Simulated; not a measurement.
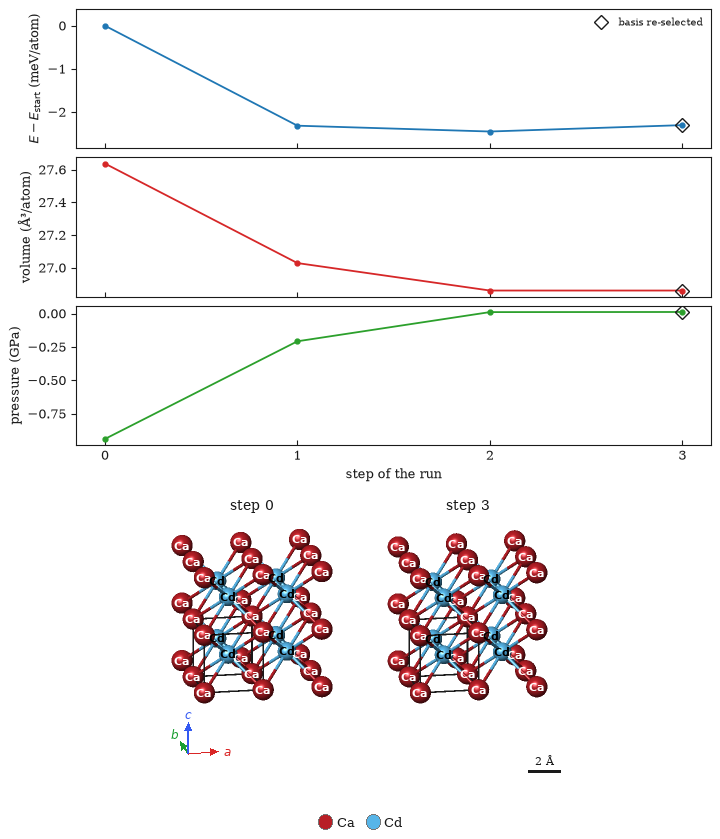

First and last geometry of a relaxation of crystalline CaCd (set up in Pm-3m), with the history of the run. Style: ball-and-stick. Shown: the cell of the calculation, repeated 2 × 2 × 2 with one cell outlined, slightly off an axis.

Level of theory: DFT PBE+D3(BJ), scalar-relativistic, plane waves, PAW. Settings: plane-wave cutoff 420 eV; k-point mesh 14 × 14 × 14; occupations gaussian; smearing width 0.1 eV; no spin polarisation; cell and atoms relaxed; force threshold 0.01 eV/Å; at most 80 steps.

**Did the run converge, and what did it change?**

It converged. Over 2 accepted moves (3 points after the start) the energy falls by 2.3 meV per atom. All forces vanish by symmetry, so only the cell relaxes. The pressure goes from −0.94 to 0.01 GPa. At 1 point the geometry stayed and the basis and grid were re-selected for the new cell (energy shift of 0.1 meV per atom at most each time). The atoms keep their places relative to the cell (all moves are under 0.005 Å). Cell: a = b = c 3.809 → 3.773 Å (−0.9 %). Volume −2.8 %. Among the contacts that change: Ca–Cd 3.299 → 3.268 Å. The space group stays Pm-3m (No. 221). The run took 24 s on 1 thread of Intel(R) Xeon(R) Platinum 8259CL CPU @ 2.50GHz (Skylake/Cascade Lake), with other jobs on the host, peak memory 0.46 GiB.
